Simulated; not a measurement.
**Geometry relaxation of AlAs (part 1 of 3)**

AlAs (slab, 32 atoms in the cell), computed with DFT PBE+D3(BJ), scalar-relativistic, plane waves, PAW, no spin polarisation.

The structure derives from an entry of the Crystallography Open Database. The input holds or restrains some coordinates. It belongs to a series of runs on one base structure; here: clean slab, lower planes held. Figures and captions count atoms from 1; the log counts them from 0 in places.

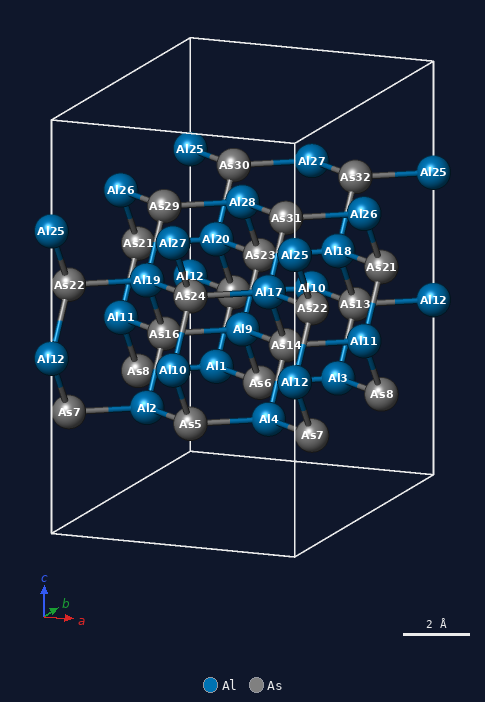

Fig. 1: The structure as given in the input (ball-and-stick view of the cell of the calculation, with the vacuum cut short, seen slightly off an axis; atoms are numbered from 1 in the order of the input). An atom can appear more than once, as a periodic image. Near neighbours in the periodic cell (some may lie outside the picture): Al has 3 As at 2.45 Å; As has 3 Al at 2.45 Å; Al has 4 As at 2.45 Å; As has 4 Al at 2.45 Å.

**Input**
```yaml
crystal:
  lattice:
    - [8.0103882437, 0.0, 0.0]
    - [0.0, 11.3283996941, 0.0]
    - [0.0, 0.0, 22.0077911828]
  atoms:
    - { symbol: Al, position: [0.25, 0.75, 0.3635076293] }
    - { symbol: Al, position: [0.25, 0.25, 0.3635076293] }
    - { symbol: Al, position: [0.75, 0.75, 0.3635076293] }
    - { symbol: Al, position: [0.75, 0.25, 0.3635076293] }
    - { symbol: As, position: [0.5, 0.125, 0.3635076293] }
    - { symbol: As, position: [0.5, 0.625, 0.3635076293] }
    - { symbol: As, position: [0.0, 0.125, 0.3635076293] }
    - { symbol: As, position: [0.0, 0.625, 0.3635076293] }
    - { symbol: Al, position: [0.5, 0.5, 0.4545025431] }
    - { symbol: Al, position: [0.5, 0.0, 0.4545025431] }
    - { symbol: Al, position: [0.0, 0.5, 0.4545025431] }
    - { symbol: Al, position: [0.0, 0.0, 0.4545025431] }
    - { symbol: As, position: [0.75, 0.875, 0.4545025431] }
    - { symbol: As, position: [0.75, 0.375, 0.4545025431] }
    - { symbol: As, position: [0.25, 0.875, 0.4545025431] }
    - { symbol: As, position: [0.25, 0.375, 0.4545025431] }
    - { symbol: Al, position: [0.75, 0.25, 0.5454974569] }
    - { symbol: Al, position: [0.75, 0.75, 0.5454974569] }
    - { symbol: Al, position: [0.25, 0.25, 0.5454974569] }
    - { symbol: Al, position: [0.25, 0.75, 0.5454974569] }
    - { symbol: As, position: [0.0, 0.625, 0.5454974569] }
    - { symbol: As, position: [0.0, 0.125, 0.5454974569] }
    - { symbol: As, position: [0.5, 0.625, 0.5454974569] }
    - { symbol: As, position: [0.5, 0.125, 0.5454974569] }
    - { symbol: Al, position: [0.0, 0.0, 0.6364923707] }
    - { symbol: Al, position: [0.0, 0.5, 0.6364923707] }
    - { symbol: Al, position: [0.5, 0.0, 0.6364923707] }
    - { symbol: Al, position: [0.5, 0.5, 0.6364923707] }
    - { symbol: As, position: [0.25, 0.375, 0.6364923707] }
    - { symbol: As, position: [0.25, 0.875, 0.6364923707] }
    - { symbol: As, position: [0.75, 0.375, 0.6364923707] }
    - { symbol: As, position: [0.75, 0.875, 0.6364923707] }
basis:
  ecutwfc: 420
kpoints:
  mp_grid: { grid: [2, 2, 1] }
hamiltonian:
  xc: pbe
  dispersion: d3bj
scf:
  occupations: { method: gaussian, width: 0.05 }
output:
  forces: true
  eigenvalues: true
  write_density: true
  write_potential: true
  elf: true
  volumetric_format: npy
relax:
  adjacent_minimum: "off"
  f_tol: 0.03
  max_steps: 70
  constraints: [{ sites: [0, 1, 2, 3, 4, 5, 6, 7, 8, 9, 10, 11, 12, 13, 14, 15] }]
efield:
  axis: 3
  dipole_correction: true
  ramp_width: 0.04
```

Launch command:
```bash
dft run input.yaml --threads 4 --pin off --max-ram 10240MiB --backend cpu --events-out ev --progress --plain --runs-dir out
```

**Output**
```
Engine: dft, aarch64-unknown-linux-gnu
Pseudopotentials: kind: paw
Pseudopotential: Al, paw, valence charge 3, recommended cutoff 420 eV (normal), Al.paw
Pseudopotential: As, paw, valence charge 15, recommended cutoff 420 eV (normal), As.paw
Functional definition: PBE
  parameter kappa = 0.804
  parameter beta = 0.06672455060314922
  exchange = pbe_x(kappa = kappa, mu = beta*pi^2/3)
  correlation = pbe_c(beta = beta)
Crystal: 32 atoms, lattice volume = 1997.094 Å³
Basis set: ecut = 420 eV, 39055 PW (Γ), exchange–correlation on 108×160×300 points (8 copies of the dense FFT grid, shifted against one another)
Bands: 176, of which v1, the nominal top of the filled ones, is band 144 counted from 1 (143 counted from 0)
Symmetry: 8 space group operations
k-points: 4
Non-local potential: Al, projectors of the file, l = 0: 2, l = 1: 2, l = 2: 1
Non-local potential: As, projectors of the file, l = 0: 2, l = 1: 2, l = 2: 3, l = 3: 1
PAW form: soft (Blöchl's): semilocal exchange-correlation on the pseudo side does not see the compensation charge
PAW one-centre angular grid: Al, 110 points (default); XC on 64 Gauss nodes
PAW one-centre angular grid: As, 590 points (default); XC on 64 Gauss nodes
Initial density: superposition of atomic densities (neutral atoms: chi_scale 0, normalization atom), corrected by the library's trained network
Initial wavefunctions: pseudopotential atomic-orbital guess
Functional: x = pbe(κ = 0.804, μ = 0.2195149727645171), c = pbe(β = 0.06672455060314922)
SCF iter   1: F=—  HF=-86307.263462 eV  |F-HF|=—  |Δ(HF+E_count)|=         —  Δρ=1.29e-3  dr2=8.14e-2  ethr=1.77e-3  p=0.000 e·Å  D=1.07e-13 V/Å  ΔV_dip=-0.00 eV  dr2_dipole=1.02e-7  V_vac-E_F(+/−)=4.53/4.53 eV  ⟨swp⟩=7.2  Hψ=2821  notcnv=0  defer=25
efield: sawtooth ramp at fractional position 0.9800 (placed from the atoms, in the widest stretch of the axis that holds none; the zero of the levels goes with the place), width 0.0400; the density the first Hamiltonian is built on has a dipole p = 0.000 e·Å; the dipole correction subtracts the counter field D = 1.07e-13 V/Å, which shifts the + side's vacuum level by -0.00 eV against the − side's; the planar-averaged density in the ramp window peaks in size at 1.2e-5 e/Å³
preconditioner: auto → Resta (q_TF=auto, 1.976 Å⁻¹)  ε∞=2.6  [insulator: Δε(μ)=0.857 eV  Ē_g=7.535 eV  σ=0.050 eV  W_gap=1.00  n_scr=274 (ndim 8)  ℏωp=9.4 eV  f_vac=0.563  D(μ)=0.00/eV (n_scr^D=0)  ε∞_Penn≈2.6  vacuum switching on, ρ_ref=4.1e-3 e/Å³]
SCF iter   2: F=—  HF=-86307.261823 eV  |F-HF|=—  |Δ(HF+E_count)|=   1.64e-3  Δρ=6.32e-4  dr2=1.19e-2  ethr=2.83e-5  p=-0.000 e·Å  D=-2.69e-5 V/Å  ΔV_dip=0.00 eV  dr2_dipole=1.15e-6  V_vac-E_F(+/−)=4.45/4.45 eV  ⟨swp⟩=3.0  Hψ=1642  notcnv=0  defer=62
SCF iter   3: F=—  HF=-86307.266494 eV  |F-HF|=—  |Δ(HF+E_count)|=   4.67e-3  Δρ=2.66e-4  dr2=2.66e-3  ethr=4.14e-6  p=0.001 e·Å  D=1.03e-4 V/Å  ΔV_dip=-0.00 eV  dr2_dipole=1.46e-5  V_vac-E_F(+/−)=4.41/4.42 eV  ⟨swp⟩=2.0  Hψ=1022  notcnv=0  defer=62
SCF iter   4: F=—  HF=-86307.267636 eV  |F-HF|=—  |Δ(HF+E_count)|=   1.14e-3  Δρ=7.79e-5  dr2=5.39e-4  ethr=9.23e-7  p=-0.004 e·Å  D=-3.64e-4 V/Å  ΔV_dip=0.01 eV  dr2_dipole=1.88e-4  V_vac-E_F(+/−)=4.39/4.38 eV  ⟨swp⟩=3.0  Hψ=1183  notcnv=0  defer=62
SCF iter   5: F=—  HF=-86307.267968 eV  |F-HF|=—  |Δ(HF+E_count)|=   3.33e-4  Δρ=7.96e-5  dr2=2.63e-3  ethr=1.87e-7  p=0.011 e·Å  D=9.87e-4 V/Å  ΔV_dip=-0.02 eV  dr2_dipole=1.36e-3  V_vac-E_F(+/−)=4.37/4.39 eV  ⟨swp⟩=2.0  Hψ=790  notcnv=0  defer=62  recentre
SCF iter   6: F=—  HF=-86307.267732 eV  |F-HF|=—  |Δ(HF+E_count)|=   2.37e-4  Δρ=2.19e-5  dr2=1.58e-5  ethr=1.87e-7  p=-0.000 e·Å  D=-3.07e-5 V/Å  ΔV_dip=0.00 eV  dr2_dipole=1.16e-6  V_vac-E_F(+/−)=4.38/4.38 eV  ⟨swp⟩=2.0  Hψ=740  notcnv=0  defer=62
SCF iter   7: F=-86307.267755 eV  HF=-86307.267755 eV  |F-HF|=2.36e-7  |Δ(HF+E_count)|=   2.35e-5  Δρ=9.34e-6  dr2=5.36e-6  ethr=5.50e-9  p=0.000 e·Å  D=1.82e-6 V/Å  ΔV_dip=-0.00 eV  dr2_dipole=4.11e-10  V_vac-E_F(+/−)=4.38/4.38 eV  ⟨swp⟩=24.0  Hψ=7331  notcnv=0
SCF 1 converged in 7 iterations: F = -86307.267755 eV  dr2 = 5.36e-6
  greatest PAW one-centre occupation: 0.999 electrons in one spin orbital (limit 2), on the As atom at site 31 (counted from 0), in its partial waves of l = 2
relax step   1: F+E_penalty+E_count = -86307.26775486 eV  Δ(F+E_penalty+E_count) = +0.000e0 eV  max|allowed force component| = 1.288e0 eV/Å  Δτ_max = 0.0000 Å  (7 SCF iters, dr2 threshold 2.25e-5 eV, accepted)
Initial density: handed on by an earlier stage of this run
Initial wavefunctions: those handed on with the density
iter 1 solved again at ethr=5.45e-5 eV; its pass at ethr=3.10e-3 eV (dr2=1.57e-1 eV) is discarded
SCF iter   1: F=—  HF=-86308.823369 eV  |F-HF|=—  |Δ(HF+E_count)|=         —  Δρ=2.45e-3  dr2=1.54e-1  ethr=5.45e-5  p=0.000 e·Å  D=1.85e-6 V/Å  ΔV_dip=-0.00 eV  dr2_dipole=3.20e-3  V_vac-E_F(+/−)=4.30/4.30 eV  ⟨swp⟩=1.8  Hψ=2288  notcnv=0  defer=99
efield: sawtooth ramp at fractional position 0.9800 (handed on by an earlier solve), width 0.0400; the density the first Hamiltonian is built on has a dipole p = 0.000 e·Å; the dipole correction subtracts the counter field D = 1.85e-6 V/Å, which shifts the + side's vacuum level by -0.00 eV against the − side's; the planar-averaged density in the ramp window peaks in size at 1.9e-7 e/Å³
preconditioner: auto → Resta (q_TF=auto, 1.976 Å⁻¹)  ε∞=2.5  [insulator: Δε(μ)=0.977 eV  Ē_g=7.588 eV  σ=0.050 eV  W_gap=1.00  n_scr=274 (ndim 8)  ℏωp=9.4 eV  f_vac=0.569  D(μ)=0.00/eV (n_scr^D=0)  ε∞_Penn≈2.5  vacuum switching on, ρ_ref=4.2e-3 e/Å³]
SCF iter   2: F=—  HF=-86308.817187 eV  |F-HF|=—  |Δ(HF+E_count)|=   6.18e-3  Δρ=1.28e-3  dr2=3.51e-2  ethr=5.36e-5  p=-0.058 e·Å  D=-5.24e-3 V/Å  ΔV_dip=0.12 eV  dr2_dipole=2.48e-4  V_vac-E_F(+/−)=4.42/4.30 eV  ⟨swp⟩=2.0  Hψ=808  notcnv=0  defer=99
SCF iter   3: F=—  HF=-86308.829191 eV  |F-HF|=—  |Δ(HF+E_count)|=   1.20e-2  Δρ=5.22e-4  dr2=5.03e-2  ethr=1.22e-5  p=-0.020 e·Å  D=-1.78e-3 V/Å  ΔV_dip=0.04 eV  dr2_dipole=2.35e-2  V_vac-E_F(+/−)=4.37/4.33 eV  ⟨swp⟩=2.0  Hψ=858  notcnv=0  defer=99
SCF iter   4: F=—  HF=-86308.826021 eV  |F-HF|=—  |Δ(HF+E_count)|=   3.17e-3  Δρ=2.48e-4  dr2=1.71e-2  ethr=1.22e-5  p=-0.113 e·Å  D=-1.02e-2 V/Å  ΔV_dip=0.23 eV  dr2_dipole=7.37e-3  V_vac-E_F(+/−)=4.52/4.29 eV  ⟨swp⟩=2.0  Hψ=789  notcnv=0  defer=99
SCF iter   5: F=—  HF=-86308.824429 eV  |F-HF|=—  |Δ(HF+E_count)|=   1.59e-3  Δρ=9.21e-5  dr2=5.69e-4  ethr=5.93e-6  p=-0.088 e·Å  D=-8.01e-3 V/Å  ΔV_dip=0.18 eV  dr2_dipole=9.95e-5  V_vac-E_F(+/−)=4.49/4.31 eV  ⟨swp⟩=1.5  Hψ=764  notcnv=0  defer=99
SCF iter   6: F=—  HF=-86308.824548 eV  |F-HF|=—  |Δ(HF+E_count)|=   1.19e-4  Δρ=3.69e-5  dr2=4.89e-5  ethr=1.98e-7  p=-0.088 e·Å  D=-7.94e-3 V/Å  ΔV_dip=0.17 eV  dr2_dipole=1.00e-6  V_vac-E_F(+/−)=4.49/4.31 eV  ⟨swp⟩=2.0  Hψ=906  notcnv=0  defer=99
SCF iter   7: F=-86308.824583 eV  HF=-86308.824582 eV  |F-HF|=1.27e-6  |Δ(HF+E_count)|=   3.40e-5  Δρ=1.00e-5  dr2=3.06e-6  ethr=1.70e-8  p=-0.088 e·Å  D=-8.02e-3 V/Å  ΔV_dip=0.18 eV  dr2_dipole=2.26e-9  V_vac-E_F(+/−)=4.49/4.32 eV  ⟨swp⟩=22.5  Hψ=7514  notcnv=0
SCF 2 converged in 7 iterations: F = -86308.824583 eV  dr2 = 3.06e-6
[... from here on the iterations of each SCF are left out, up to the last one ...]
relax step   2: F+E_penalty+E_count = -86308.82458292 eV  Δ(F+E_penalty+E_count) = -1.557e0 eV  max|allowed force component| = 8.326e-1 eV/Å  Δτ_max = 0.1949 Å  (7 SCF iters, dr2 threshold 1.00e-4 eV, accepted)
efield: sawtooth ramp at fractional position 0.9800 (handed on by an earlier solve), width 0.0400; the density the first Hamiltonian is built on has a dipole p = -0.088 e·Å; the dipole correction subtracts the counter field D = -8.02e-3 V/Å, which shifts the + side's vacuum level by +0.18 eV against the − side's; the planar-averaged density in the ramp window peaks in size at 1.5e-7 e/Å³
preconditioner: auto → Resta (q_TF=auto, 1.976 Å⁻¹)  ε∞=2.5  [insulator: Δε(μ)=0.998 eV  Ē_g=7.610 eV  σ=0.050 eV  W_gap=1.00  n_scr=274 (ndim 8)  ℏωp=9.4 eV  f_vac=0.571  D(μ)=0.00/eV (n_scr^D=0)  ε∞_Penn≈2.5  vacuum switching on, ρ_ref=4.2e-3 e/Å³]
SCF 3 converged in 6 iterations: F = -86309.551813 eV  dr2 = 3.71e-5
relax step   3: F+E_penalty+E_count = -86309.55181344 eV  Δ(F+E_penalty+E_count) = -7.272e-1 eV  max|allowed force component| = 3.201e-1 eV/Å  Δτ_max = 0.1948 Å  (6 SCF iters, dr2 threshold 4.33e-5 eV, accepted)
efield: sawtooth ramp at fractional position 0.9800 (handed on by an earlier solve), width 0.0400; the density the first Hamiltonian is built on has a dipole p = -0.143 e·Å; the dipole correction subtracts the counter field D = -1.29e-2 V/Å, which shifts the + side's vacuum level by +0.28 eV against the − side's; the planar-averaged density in the ramp window peaks in size at 1.0e-7 e/Å³
preconditioner: auto → Resta (q_TF=auto, 1.976 Å⁻¹)  ε∞=2.5  [insulator: Δε(μ)=0.972 eV  Ē_g=7.635 eV  σ=0.050 eV  W_gap=1.00  n_scr=274 (ndim 8)  ℏωp=9.4 eV  f_vac=0.573  D(μ)=0.00/eV (n_scr^D=0)  ε∞_Penn≈2.5  vacuum switching on, ρ_ref=4.2e-3 e/Å³]
SCF 4 converged in 7 iterations: F = -86309.740499 eV  dr2 = 3.98e-6
relax step   4: F+E_penalty+E_count = -86309.74049948 eV  Δ(F+E_penalty+E_count) = -1.887e-1 eV  max|allowed force component| = 6.051e-2 eV/Å  Δτ_max = 0.1929 Å  (7 SCF iters, dr2 threshold 1.51e-5 eV, accepted)
SCF iter   1: F=—  HF=-86309.746920 eV  |F-HF|=—  |Δ(HF+E_count)|=         —  Δρ=6.86e-4  dr2=9.87e-3  ethr=3.36e-5  p=-0.146 e·Å  D=-1.32e-2 V/Å  ΔV_dip=0.29 eV  dr2_dipole=1.54e-4  V_vac-E_F(+/−)=4.60/4.31 eV  ⟨swp⟩=2.5  Hψ=1122  notcnv=0  defer=109
efield: sawtooth ramp at fractional position 0.9800 (handed on by an earlier solve), width 0.0400; the density the first Hamiltonian is built on has a dipole p = -0.146 e·Å; the dipole correction subtracts the counter field D = -1.32e-2 V/Å, which shifts the + side's vacuum level by +0.29 eV against the − side's; the planar-averaged density in the ramp window peaks in size at 1.2e-7 e/Å³
preconditioner: auto → Resta (q_TF=auto, 1.976 Å⁻¹)  ε∞=2.5  [insulator: Δε(μ)=0.970 eV  Ē_g=7.640 eV  σ=0.050 eV  W_gap=1.00  n_scr=274 (ndim 8)  ℏωp=9.4 eV  f_vac=0.572  D(μ)=0.00/eV (n_scr^D=0)  ε∞_Penn≈2.5  vacuum switching on, ρ_ref=4.2e-3 e/Å³]
SCF iter   2: F=—  HF=-86309.746438 eV  |F-HF|=—  |Δ(HF+E_count)|=   4.82e-4  Δρ=3.66e-4  dr2=2.94e-3  ethr=3.43e-6  p=-0.134 e·Å  D=-1.21e-2 V/Å  ΔV_dip=0.27 eV  dr2_dipole=4.24e-4  V_vac-E_F(+/−)=4.58/4.31 eV  ⟨swp⟩=2.0  Hψ=845  notcnv=0  defer=109
SCF iter   3: F=—  HF=-86309.747103 eV  |F-HF|=—  |Δ(HF+E_count)|=   6.64e-4  Δρ=1.71e-4  dr2=4.54e-3  ethr=1.02e-6  p=-0.164 e·Å  D=-1.49e-2 V/Å  ΔV_dip=0.33 eV  dr2_dipole=2.02e-3  V_vac-E_F(+/−)=4.63/4.30 eV  ⟨swp⟩=2.0  Hψ=787  notcnv=0  defer=109
SCF iter   4: F=—  HF=-86309.746631 eV  |F-HF|=—  |Δ(HF+E_count)|=   4.72e-4  Δρ=4.38e-5  dr2=9.91e-5  ethr=1.02e-6  p=-0.145 e·Å  D=-1.32e-2 V/Å  ΔV_dip=0.29 eV  dr2_dipole=3.24e-5  V_vac-E_F(+/−)=4.60/4.31 eV  ⟨swp⟩=2.0  Hψ=741  notcnv=0  defer=109
SCF iter   5: F=—  HF=-86309.746705 eV  |F-HF|=—  |Δ(HF+E_count)|=   7.39e-5  Δρ=1.43e-5  dr2=1.54e-5  ethr=3.44e-8  p=-0.148 e·Å  D=-1.34e-2 V/Å  ΔV_dip=0.30 eV  dr2_dipole=1.15e-7  V_vac-E_F(+/−)=4.60/4.31 eV  ⟨swp⟩=2.0  Hψ=849  notcnv=0  defer=109
SCF iter   6: F=—  HF=-86309.746706 eV  |F-HF|=—  |Δ(HF+E_count)|=   1.41e-6  Δρ=5.89e-6  dr2=1.77e-6  ethr=5.34e-9  p=-0.149 e·Å  D=-1.35e-2 V/Å  ΔV_dip=0.30 eV  dr2_dipole=2.02e-8  V_vac-E_F(+/−)=4.60/4.31 eV  ⟨swp⟩=2.0  Hψ=802  notcnv=0  defer=109
SCF iter   7: F=—  HF=-86309.746707 eV  |F-HF|=—  |Δ(HF+E_count)|=   5.95e-7  Δρ=2.18e-6  dr2=2.10e-7  ethr=6.13e-10  p=-0.149 e·Å  D=-1.35e-2 V/Å  ΔV_dip=0.30 eV  dr2_dipole=6.69e-9  V_vac-E_F(+/−)=4.61/4.31 eV  ⟨swp⟩=2.0  Hψ=1011  notcnv=0  defer=109
SCF iter   8: F=-86309.746707 eV  HF=-86309.746707 eV  |F-HF|=1.54e-8  |Δ(HF+E_count)|=   4.57e-8  Δρ=7.32e-7  dr2=1.36e-8  ethr=3.47e-11  p=-0.149 e·Å  D=-1.35e-2 V/Å  ΔV_dip=0.30 eV  dr2_dipole=1.22e-10  V_vac-E_F(+/−)=4.61/4.31 eV  ⟨swp⟩=18.8  Hψ=5594  notcnv=0
SCF 5 converged in 8 iterations: F = -86309.746707 eV  dr2 = 1.36e-8
relax step   5: F+E_penalty+E_count = -86309.74670696 eV  Δ(F+E_penalty+E_count) = -6.207e-3 eV  max|allowed force component| = 1.269e-2 eV/Å  Δτ_max = 0.0380 Å  (8 SCF iters, accepted)
```

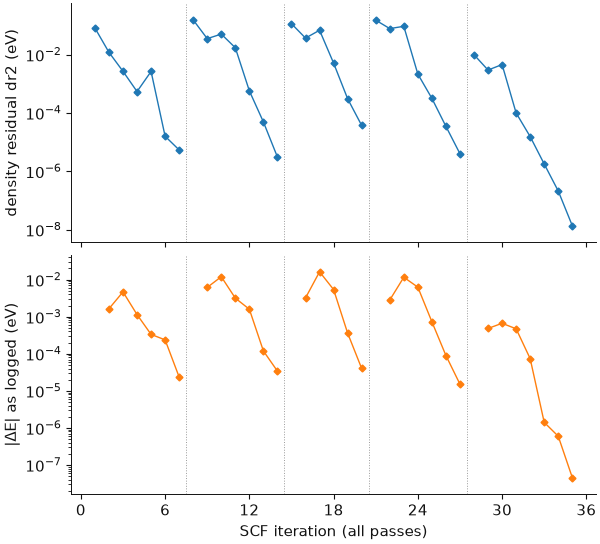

Fig. 2: Convergence of the self-consistent field: density residual dr2 and size of the energy change against the SCF iteration. The dotted lines part the SCF passes of the relaxation: geometry steps, rejected trials and re-solves on a re-selected basis. The 5 passes take 6 to 8 iterations each, 35 in all.

Run time: a run of the PBE+D3(BJ) relaxation behind this (32 atoms in its input) took 2.6 min on 4 threads of Arm Neoverse V2, with a peak memory of 6.1 GiB. The host was shared, and the program was a development build.
